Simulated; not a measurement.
Geometry relaxation of Hf18N11Cl (part 1 of 3)

The run: geometry relaxation of Hf18N11Cl (defect cell, 30 atoms in the cell). Method and program: DFT PBE, scalar-relativistic, plane waves, PAW, spin-polarised.

The structure derives from a Materials Project entry. Figures and captions count atoms from 1; the log counts them from 0 in places.

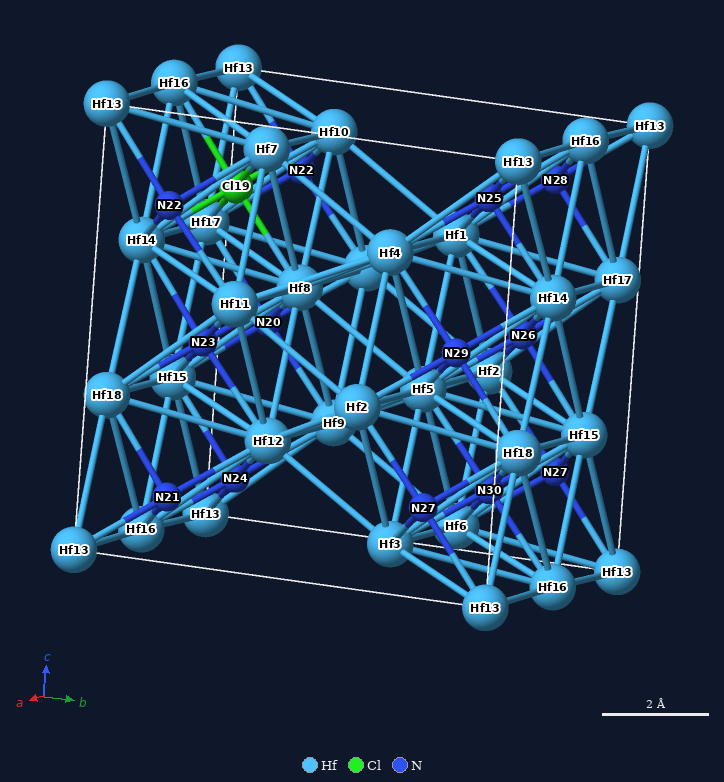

*The starting structure (ball-and-stick view of the cell of the calculation, seen slightly off an axis; atoms are numbered from 1 in the order of the input). An atom can appear more than once, as a periodic image.*

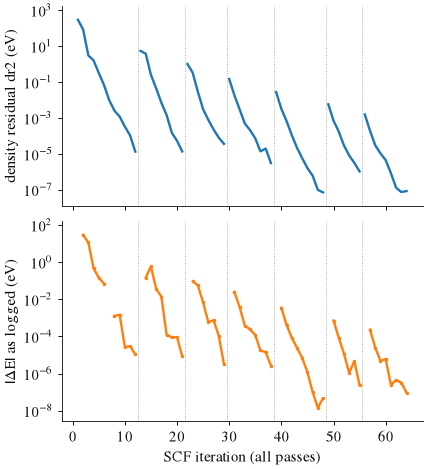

*Convergence of the self-consistent field: density residual dr2 and size of the energy change against the SCF iteration. The dotted lines part the SCF passes of the relaxation: geometry steps, rejected trials and re-solves on a re-selected basis.*

The 7 passes take 7 to 12 iterations each, 64 in all.

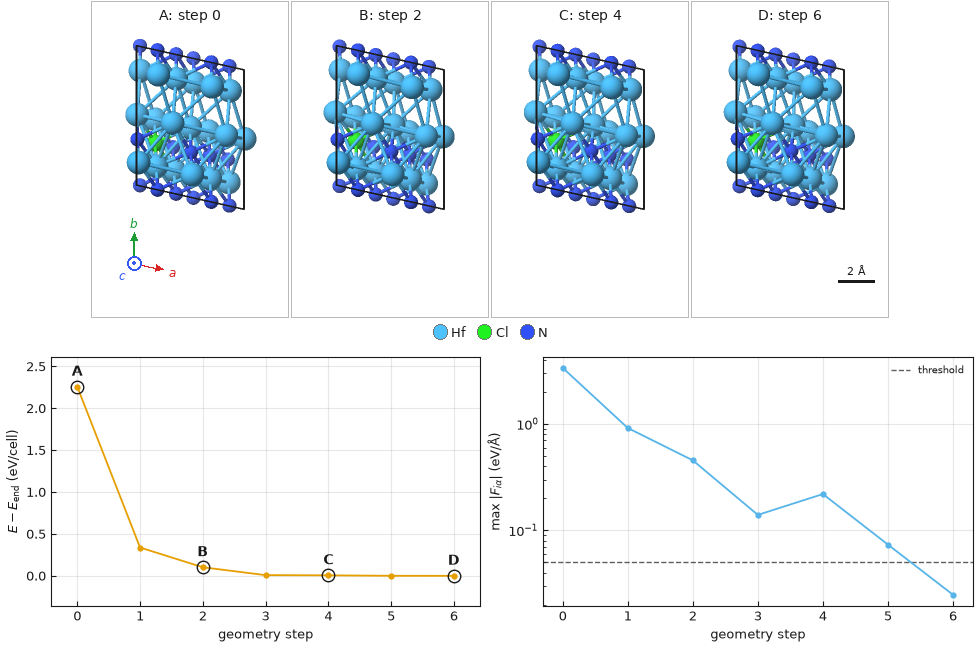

*Frames of the relaxation (ball-and-stick view of the cell of the calculation (origin shifted), along the c axis) above the curves, on which the letters mark them (the first geometry is step 0 here and step 1 in the log).*

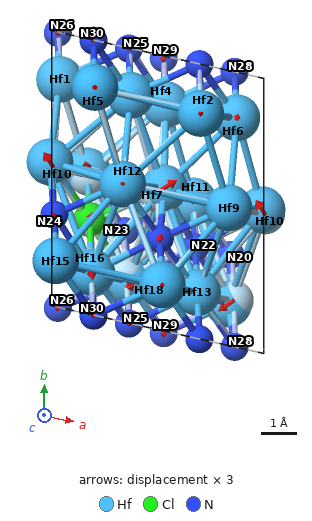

*Start (faint) and end (solid) with the displacements as red arrows, magnified 3 times (ball-and-stick view of the cell of the calculation (origin shifted), along the c axis).*

The energy falls by 2.257 eV per cell of the calculation in 6 geometry steps. Largest force component: 3.4 eV/Å at the start, 0.025 eV/Å at the end. The atom that moves furthest is Hf7 (0.23 Å). Largest moves by element: Hf 0.23 Å, Cl 0.11 Å, N 0.09 Å. The lattice vectors keep their values. Among the contacts that change: Hf7–Hf14 3.165 → 3.497 Å, Hf10–Hf17 3.193 → 3.511 Å, Hf8–Hf14 3.157 → 3.472 Å, Hf7–Hf8 3.210 → 3.509 Å. Among the angles that change: Hf7–N22–Hf14 87.5° → 99.0°, Hf7–N22–Hf10 89.3° → 78.5°, Hf8–N23–Hf14 88.9° → 99.4°. (Atoms are counted from 1 in the order of the input.)

These pictures come from the run below.

**Input**
```yaml
crystal:
  lattice:
    - [6.397704, 0.0, 0.0]
    - [-1.599426, -0.923429, -7.754843]
    - [-1.599426, 8.310861, -1.0e-06]
  atoms:
    - { symbol: Hf, position: [0.350485, 0.661745, 0.740194] }
    - { symbol: Hf, position: [0.017151, 0.661743, 0.40686] }
    - { symbol: Hf, position: [0.683818, 0.661744, 0.073527] }
    - { symbol: Hf, position: [0.850485, 0.661745, 0.740194] }
    - { symbol: Hf, position: [0.517151, 0.661743, 0.40686] }
    - { symbol: Hf, position: [0.183818, 0.661744, 0.073527] }
    - { symbol: Hf, position: [0.8139517768, 0.3347450899, 0.9270096768], spin: 0.5 }
    - { symbol: Hf, position: [0.4861259732, 0.3368030729, 0.5898234069], spin: 0.5 }
    - { symbol: Hf, position: [0.149515, 0.338255, 0.259806] }
    - { symbol: Hf, position: [0.3200954618, 0.3410116451, 0.9257784729], spin: 0.5 }
    - { symbol: Hf, position: [0.982849, 0.338257, 0.59314] }
    - { symbol: Hf, position: [0.649515, 0.338255, 0.259806] }
    - { symbol: Hf, position: [0.0, 0.0, 0.0] }
    - { symbol: Hf, position: [0.6635062887, 0.0036393844, 0.6676616206], spin: 0.5 }
    - { symbol: Hf, position: [0.333333, 0.999999, 0.333333] }
    - { symbol: Hf, position: [0.5002486104, 0.0032253614, 0.0064786763], spin: 0.5 }
    - { symbol: Hf, position: [0.1725590038, 0.0034589009, 0.6683141598], spin: 0.5 }
    - { symbol: Hf, position: [0.833333, 0.999999, 0.333333] }
    - { symbol: Cl, position: [0.4886508067, 0.1668030571, 0.794997734], spin: 0.5 }
    - { symbol: "N", position: [0.163072538, 0.1657838818, 0.4655886724] }
    - { symbol: "N", position: [0.8202668083, 0.1579573638, 0.124685783] }
    - { symbol: "N", position: [0.9951015054, 0.1664750203, 0.7930500203] }
    - { symbol: "N", position: [0.6543875175, 0.1657728507, 0.4593434997] }
    - { symbol: "N", position: [0.3226171008, 0.1641724973, 0.1272971688] }
    - { symbol: "N", position: [0.6827289914, 0.8369214868, 0.8722290934] }
    - { symbol: "N", position: [0.3466085015, 0.8388697272, 0.5377137152] }
    - { symbol: "N", position: [0.00993, 0.835748, 0.203972] }
    - { symbol: "N", position: [0.1790368561, 0.8376530344, 0.8724434826] }
    - { symbol: "N", position: [0.843263, 0.835747, 0.537305] }
    - { symbol: "N", position: [0.50993, 0.835748, 0.203972] }
magnetization:
  spin_polarized: true
basis:
  ecutwfc: 420
  fft_grid_basis: typed
kpoints:
  mp_grid: { grid: [2, 2, 2] }
hamiltonian:
  xc: pbe
  pseudopotentials: { kind: paw }
scf:
  occupations: { method: gaussian, width: 0.05 }
output:
  forces: true
  stress: false
  eigenvalues: false
  bader: false
  write_density: false
  volumetric_format: npy
  populations: true
relax:
  adjacent_minimum: "off"
  max_steps: 30
  f_tol: 0.05
```

Run as:
```bash
dft run input.yaml --threads 4 --pin off --max-ram 10240MiB --backend cpu --events-out ev --progress --plain --runs-dir out
```

**Log**
```
settings of this run that can trade accuracy for cost: output.eigenvalues: false. Do not mix this run's numbers with those of runs without the same settings; the input reference describes each key
Engine: dft, aarch64-unknown-linux-gnu
Pseudopotentials: kind: paw
Pseudopotential: Hf, paw, valence charge 26, recommended cutoff 420 eV (normal), Hf.paw
Pseudopotential: Cl, paw, valence charge 7, recommended cutoff 420 eV (normal), Cl.paw
Pseudopotential: N, paw, valence charge 5, recommended cutoff 420 eV (normal), N.paw
Functional definition: PBE
  parameter kappa = 0.804
  parameter beta = 0.06672455060314922
  exchange = pbe_x(kappa = kappa, mu = beta*pi^2/3)
  correlation = pbe_c(beta = beta)
Crystal: 30 atoms, lattice volume = 412.328 Å³
Basis set: ecut = 420 eV, 8073 PW (Γ), exchange–correlation on 90×108×120 points (8 copies of the dense FFT grid, shifted against one another)
Bands: 321, of which v1, the nominal top of the filled ones, is band 265 counted from 1 (264 counted from 0)
Symmetry: 1 space group operations
Space group: P1 (ITA 1), of the structure as read, at distance tolerance 7.4e-5 Å
Magnetic group: BNS 1.1 (UNI 1), of the structure as read, at distance tolerance 7.4e-5 Å
k-points: 8
Non-local potential: Hf, projectors of the file, l = 0: 3, l = 1: 2, l = 2: 2, l = 3: 3
Non-local potential: Cl, projectors of the file, l = 0: 2, l = 1: 2, l = 2: 2
Non-local potential: N, projectors of the file, l = 0: 2, l = 1: 2, l = 2: 1
PAW form: soft (Blöchl's): semilocal exchange-correlation on the pseudo side does not see the compensation charge
PAW one-centre angular grid: Hf, 590 points (default); XC on 64 Gauss nodes
PAW one-centre angular grid: Cl, 110 points (default); XC on 64 Gauss nodes
PAW one-centre angular grid: N, 110 points (default); XC on 64 Gauss nodes
Initial density: superposition of atomic densities (chi_scale 0.1, normalization cell, long waves kept (reshape's long-wave potential 0.71 eV rms))
Starting moments: Σ|m| = 3.5 μB on 7 of 30 sites
Initial wavefunctions: pseudopotential atomic-orbital guess
Functional: x = pbe(κ = 0.804, μ = 0.2195149727645171), c = pbe(β = 0.06672455060314922)
SCF iter   1: F=—  HF=-288363.548017 eV  |F-HF|=—  |Δ(HF+E_count)|=         —  Δρ=4.93e-2 (↑4.93e-2 ↓4.42e-2)  dr2=2.95e2  dr2_m=1.89e-1  M=0.518 μB ∫|m|=1.005 μB  β_m=0.30  ethr=3.10e-3  ⟨swp⟩=5.4  Hψ=14844  notcnv=0  defer=205
Mixer restart at iter 1: flushing history
preconditioner: auto → Resta (q_TF=auto, 2.845 Å⁻¹)  ε∞=6.3  [insulator: Δε(μ)=0.054 eV  Ē_g=17.670 eV  σ=0.050 eV  W_gap=0.55  n_scr=160 (ndim 8)  ℏωp=40.6 eV  f_vac=0.000  D(μ)=4.67/eV (n_scr^D=18)  ε∞_Penn≈6.3]
spin=Collinear: Resta preconditioning applied to the charge; magnetization (m = ρ↑ − ρ↓) channel mixes plain (no charge-response kernel on spin).
SCF iter   2: F=—  HF=-288334.468753 eV  |F-HF|=—  |Δ(HF+E_count)|=    2.91e1  Δρ=2.83e-2 (↑2.83e-2 ↓2.51e-2)  dr2=8.44e1  dr2_m=1.04e-1  M=0.333 μB ∫|m|=0.814 μB  β_m=0.46  ethr=3.10e-3  ⟨swp⟩=2.9  Hψ=7534  notcnv=0  defer=791
preconditioner: auto → Kerker (q_TF=auto, 2.845 Å⁻¹)  [metal: Δε(μ)=0.045 eV  Ē_g=17.841 eV  σ=0.050 eV  W_gap=0.41  n_scr=160 (ndim 8)  ℏωp=40.6 eV  f_vac=0.000  D(μ)=7.97/eV (n_scr^D=48)]
spin=Collinear: Kerker preconditioning applied to the charge; magnetization (m = ρ↑ − ρ↓) channel mixes plain (no charge-response kernel on spin).
SCF iter   3: F=—  HF=-288322.885318 eV  |F-HF|=—  |Δ(HF+E_count)|=    1.16e1  Δρ=1.01e-2 (↑9.76e-3 ↓1.01e-2)  dr2=3.01e0  dr2_m=1.59e-2  M=0.147 μB ∫|m|=0.468 μB  β_m=0.49  ethr=3.10e-3  ⟨swp⟩=3.2  Hψ=9226  notcnv=0  defer=785
SCF iter   4: F=—  HF=-288323.351215 eV  |F-HF|=—  |Δ(HF+E_count)|=   4.66e-1  Δρ=6.61e-3 (↑6.00e-3 ↓6.61e-3)  dr2=1.61e0  dr2_m=4.18e-3  M=0.093 μB ∫|m|=0.305 μB  β_m=0.64  ethr=5.69e-4  ⟨swp⟩=2.5  Hψ=6060  notcnv=0  defer=785
SCF iter   5: F=—  HF=-288323.496149 eV  |F-HF|=—  |Δ(HF+E_count)|=   1.45e-1  Δρ=2.60e-3 (↑2.58e-3 ↓2.60e-3)  dr2=3.18e-1  dr2_m=5.22e-4  M=0.032 μB ∫|m|=0.133 μB  β_m=0.61  ethr=3.04e-4  ⟨swp⟩=2.4  Hψ=8266  notcnv=0  defer=781
SCF iter   6: F=—  HF=-288323.426437 eV  |F-HF|=—  |Δ(HF+E_count)|=   6.97e-2  Δρ=1.15e-3 (↑1.15e-3 ↓1.06e-3)  dr2=6.80e-2  dr2_m=6.36e-5  M=0.001 μB ∫|m|=0.040 μB  β_m=0.75  ethr=5.99e-5  ⟨swp⟩=2.0  Hψ=7461  notcnv=0  defer=781
SCF iter   7: F=—  HF=-288323.438736 eV  |F-HF|=—  |Δ(HF+E_count)|=         —  Δρ=4.89e-4 (↑4.89e-4 ↓4.74e-4)  dr2=9.70e-3  dr2_m=6.73e-6  M=-0.001 μB ∫|m|=0.012 μB  β_m=0.75  ethr=1.28e-5  ⟨swp⟩=2.1  Hψ=9440  notcnv=0  defer=781
Mixer restart at iter 7: flushing history
SCF iter   8: F=—  HF=-288323.437467 eV  |F-HF|=—  |Δ(HF+E_count)|=   1.27e-3  Δρ=3.42e-4 (↑3.42e-4 ↓3.34e-4)  dr2=2.54e-3  dr2_m=1.51e-6  M=-0.001 μB ∫|m|=0.007 μB  β_m=0.62  ethr=1.83e-6  ⟨swp⟩=3.1  Hψ=9828  notcnv=0  defer=781
SCF iter   9: F=—  HF=-288323.435994 eV  |F-HF|=—  |Δ(HF+E_count)|=   1.47e-3  Δρ=1.59e-4 (↑1.59e-4 ↓1.53e-4)  dr2=1.19e-3  dr2_m=8.72e-7  M=-0.001 μB ∫|m|=0.005 μB  β_m=0.70  ethr=4.79e-7  ⟨swp⟩=3.0  Hψ=9665  notcnv=0  defer=781
SCF iter  10: F=—  HF=-288323.435967 eV  |F-HF|=—  |Δ(HF+E_count)|=   2.68e-5  Δρ=7.37e-5 (↑7.23e-5 ↓7.37e-5)  dr2=3.31e-4  dr2_m=1.10e-7  M=-0.000 μB ∫|m|=0.002 μB  β_m=0.85  ethr=2.25e-7  ⟨swp⟩=2.1  Hψ=9119  notcnv=0  defer=781
SCF iter  11: F=—  HF=-288323.435937 eV  |F-HF|=—  |Δ(HF+E_count)|=   2.98e-5  Δρ=4.76e-5 (↑4.76e-5 ↓4.67e-5)  dr2=1.06e-4  dr2_m=1.13e-8  M=-0.000 μB ∫|m|=0.001 μB  β_m=0.78  ethr=6.24e-8  ⟨swp⟩=2.1  Hψ=8247  notcnv=0  defer=781
SCF iter  12: F=-288323.435913 eV  HF=-288323.435927 eV  |F-HF|=1.35e-5  |Δ(HF+E_count)|=   1.08e-5  Δρ=1.81e-5 (↑1.81e-5 ↓1.80e-5)  dr2=1.33e-5  dr2_m=4.68e-10  M=-0.000 μB ∫|m|=0.000 μB  ethr=1.18e-8  ⟨swp⟩=3.0  Hψ=18884  notcnv=0
WARN: the starting moments were not kept: the SCF closed with an absolute magnetisation of 1.0e-4 μB, where they sum to 3.5 μB in size (7 sites). That is at most 0.1 of that sum. Measured as dr2_m measures the in/out step, that magnetisation stands 1.5e-10 eV from none, at or under the dr2_threshold of 6.3e-5 eV: it is no larger than a step whose dr2_m would equal this threshold. The system may hold no moment; this SCF shows only that its start led to no more than that. To try another start: raise the starting moments (crystal.atoms[].spin, magnetization.per_species, magnetization.initial_magnetization, or on a non-collinear deck that types none of these the spinor_matrix: blocks that start its atoms; where the total moment is fixed, keep their sum and leave initial_magnetization as it is; typed ones take the place of any that the run laid by itself, positive ones on a crystal's lanthanoids without a Hubbard term where scf.initial_density.shell_occupations: [] is typed) or, if the notice of its spin-set hold's release reads "site moments contracting" or "site moments show no strong build", lengthen the hold (scf.mixing.spin_hold: { on: { confirm: 4 } }). Each may lead to a state that holds a moment. A second SCF, from the converged charge density, with the starting moments and any scf.initial_density.shell_occupations laid on it anew, would have followed, and was not run: the deck does not ask for one (magnetization.retry_lost_moments is false, the default). To let it run, set magnetization.retry_lost_moments: true and run the deck again, where that key's refused combinations let it; where memory then withholds it, that run's warning says so.
SCF 1 converged in 12 iterations: F = -288323.435913 eV  dr2 = 1.33e-5
  greatest PAW one-centre occupation: 0.998 electrons in one spin orbital (limit 2), on the Hf atom at site 3 (counted from 0), in its partial waves of l = 0
relax step   1: F+E_penalty+E_count = -288323.43591315 eV  Δ(F+E_penalty+E_count) = +0.000e0 eV  max|allowed force component| = 3.369e0 eV/Å  Δτ_max = 0.0000 Å  (12 SCF iters, dr2 threshold 6.25e-5 eV, accepted)
Initial density: handed on by an earlier stage of this run
Starting moments: Σ|m| = 3.5 μB on 7 of 30 sites; this step starts from the density that it was given
Initial wavefunctions: those handed on with the density
iter 1 solved again at ethr=1.02e-3 eV; its pass at ethr=3.10e-3 eV (dr2=5.42e0 eV) is discarded
```

Timing: the run behind this (30 atoms in its input) took 8.4 min (wall time) on 4 threads of Arm Neoverse V1, with a peak memory of 3.5 GiB. The host was shared with other jobs. The program was a development build.
